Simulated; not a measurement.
# Energy of Bi along a strain of the cell

System: Bi (2 atoms in the cell).
Method: Kohn-Sham DFT of a periodic cell, PBEsol, all-electron LAPW, scalar-relativistic, no spin polarisation.

The 5 runs differ only in the geometry, by a strain of the cell at fixed fractional positions. Against run 3, the strain is εzz = η. The structure derives from a Materials Project entry.

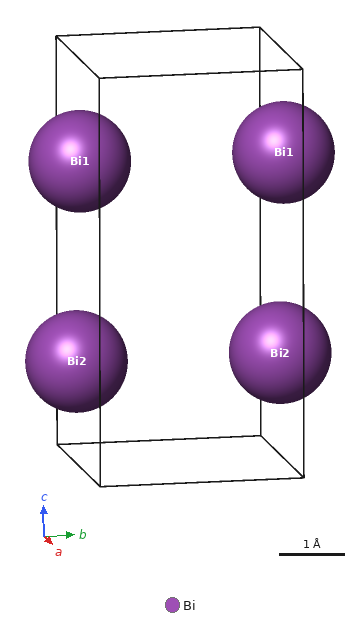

Figure 1. The structure of run 3 (spheres-only view of the cell of the calculation, seen slightly off an axis; atoms are numbered from 1 in the order of the input).

**Input of run 3**
```yaml
crystal:
  lattice:
    - [3.238376246, 0.0, 0.0]
    - [0.0, 3.22164332, 0.0]
    - [-0.0804548793, 0.0, 6.4438887882]
  atoms:
    - { symbol: Bi, position: [0.54424725, 0.0, 0.74957789] }
    - { symbol: Bi, position: [0.45575275, 0.0, 0.25042211] }
kpoints:
  mp_grid: { grid: [8, 8, 4] }
scf:
  occupations: { method: fermi_dirac, width: 0.05 }
hamiltonian:
  xc: pbesol
  pseudopotentials: { kind: all_electron, lapw: { basis_error: 0.001 } }
output:
  forces: true
  stress: true
  eigenvalues: true
```

Command:
```bash
dft run input.yaml --threads 1 --pin off --max-ram 3072MiB --backend cpu --events-out ev --progress --plain --runs-dir out
```

Lattice vectors (Å) and fractional positions of run 3:
```
   3.238376    0.000000    0.000000
   0.000000    3.221643    0.000000
  -0.080455    0.000000    6.443889
Bi  0.544247  0.000000  0.749578
Bi  0.455753  0.000000  0.250422
```

Run 2 differs from it as follows:
```diff
-    - [-0.0804548793, 0.0, 6.4438887882]
+    - [-0.0804548793, 0.0, 6.3150110124]
```

**Results, with one run withheld**

```csv
run,strain parameter η (%),"free energy per atom, from the lowest run given (meV)",pressure (GPa)
1,−4.0000,14.05,2.02
2,−2.0000,?,?
3,0.0000,0.00,−0.43
4,2.0000,7.66,−1.37
5,4.0000,23.21,−2.14
```

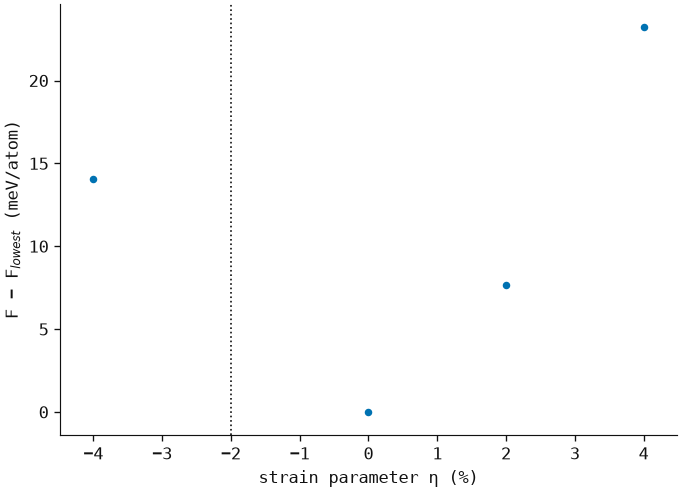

Figure 2. Free energy per atom of the runs given; the dotted line marks run 2.

Fit the runs given and predict run 2.

A quadratic polynomial in the coordinate, fitted to the 4 runs given, misses them by at most 0.41 meV per atom. With x = η − 0.5000, it reads F = 1.1834 + 2.3191 x + 1.1482 x² (meV per atom). At run 2 it gives 2.56 meV per atom, and the run itself gives 1.07. The fit has its minimum at η = −0.5099 %.

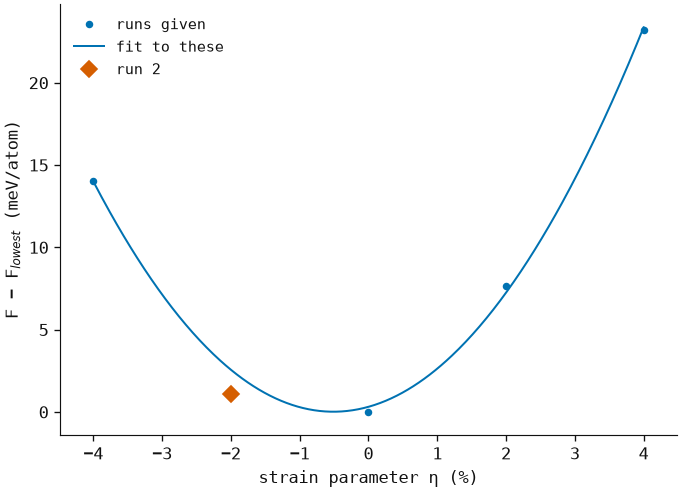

Figure 3. The fit and the withheld run.

**Output, shortened to warnings, some set-up lines, iterations and results (run 2)**
```
Basis set: ecut = 197.75621963737842 eV, 411 PW (Γ), exchange–correlation at level 2
Symmetry: 4 space group operations
k-points: 90 of 256
Initial density: superposition of atomic densities (chi_scale 0.1, normalization cell)
[...]
SCF iter   1: F=—  HF=-1171102.860299 eV  |F-HF|=—  |Δ(HF+E_count)|=         —  Δρ=6.81e-3  dr2=1.99e-2  ethr=2.68e-5  ⟨swp⟩=3.4  Hψ=25911  notcnv=0
SCF iter   2: F=—  HF=-1171102.857133 eV  |F-HF|=—  |Δ(HF+E_count)|=   3.17e-3  Δρ=1.31e-3  dr2=4.74e-4  ethr=6.39e-7  ⟨swp⟩=2.0  Hψ=20040  notcnv=0
SCF iter   3: F=—  HF=-1171102.853738 eV  |F-HF|=—  |Δ(HF+E_count)|=   3.40e-3  Δρ=5.02e-4  dr2=8.61e-5  ethr=6.39e-7  ⟨swp⟩=3.0  Hψ=12572  notcnv=0
SCF iter   4: F=—  HF=-1171102.852294 eV  |F-HF|=—  |Δ(HF+E_count)|=   1.44e-3  Δρ=1.59e-4  dr2=1.00e-5  ethr=1.16e-7  ⟨swp⟩=2.0  Hψ=11813  notcnv=0
SCF iter   5: F=—  HF=-1171102.852162 eV  |F-HF|=—  |Δ(HF+E_count)|=   1.32e-4  Δρ=4.97e-5  dr2=9.65e-7  ethr=1.36e-8  ⟨swp⟩=3.0  Hψ=12078  notcnv=0
SCF iter   6: F=—  HF=-1171102.852157 eV  |F-HF|=—  |Δ(HF+E_count)|=   5.06e-6  Δρ=7.28e-6  dr2=4.95e-8  ethr=1.30e-9  ⟨swp⟩=3.0  Hψ=12098  notcnv=0
SCF iter   7: F=-1171102.852157 eV  HF=-1171102.852157 eV  |F-HF|=1.56e-8  |Δ(HF+E_count)|=   5.87e-8  Δρ=2.49e-6  dr2=1.33e-8  ethr=6.68e-11  ⟨swp⟩=3.0  Hψ=12049  notcnv=0
SCF 1 converged in 7 iterations: F = -1171102.852157 eV  dr2 = 1.33e-8
SCF converged after 7 iterations
Free energy (F): -1171102.852157 eV
Harris-Foulkes:  -1171102.852157 eV  (|F-HF|=1.56e-8)
Internal energy: -1171102.841084 eV  (E = F + TS)
E sigma→0 (E₀):  -1171102.846620 eV
Entropy (-TS):   -0.011073 eV (-5.537 meV/atom)
Fermi energy:    14.391131 eV
--- Per-component energies (eV) ---
  E_band       = -5303.244903
  E_kinetic    = 1355577.220134
  E_xc         = -21299.765418
  E_electrostatic = -2505380.295800  (all electrons and nuclei)
  E_smearing   = -0.011073  (= −TS)
  E_closure    = 0.000000  (closes the sum)
  E_atoms      = -1171094.363200  (free atoms, spherical and without spin; not in F)
  Σ components = -1171102.852157   (vs F -1171102.852157, Δ=0.00e0)
  Basis errors (estimates in eV, not in F): energy 3.3e-4 per atom: plane waves 3.2e-4 (1.7e-4 summed), levels above the bands 1.4e-72, relativity 1.6e-8, radial functions 6.0e-6, core shells 1.3e-8; eigenvalues (radial functions only) 3.3e-6; not estimated: angular momenta, meshes, grids; target …
--- Forces (eV/Å), atoms counted from 1 ---
  atom   1  Bi     0.03598493    -0.00000000     0.00831303
  atom   2  Bi    -0.03598493     0.00000000    -0.00831303
  max |Σ_I F_I| component: 0.00e0 eV/Å
--- Stress (GPa, compression-positive) ---
       -0.083143       0.000000      -0.038126
        0.000000       0.587408      -0.000000
       -0.038126      -0.000000       1.510343
  P = ⅓ Tr σ = 0.6715 GPa (6.715 kbar)
```

Notes: Spin–orbit coupling is left out, which matters for Bi.

Cost: 5 timed runs behind this (PBEsol single point; inputs of 2 atoms) took 31 to 34 s of wall time each (median 33 s), on one thread of Arm Neoverse V2. The hosts were shared, so the times are rough. The program was a development build.
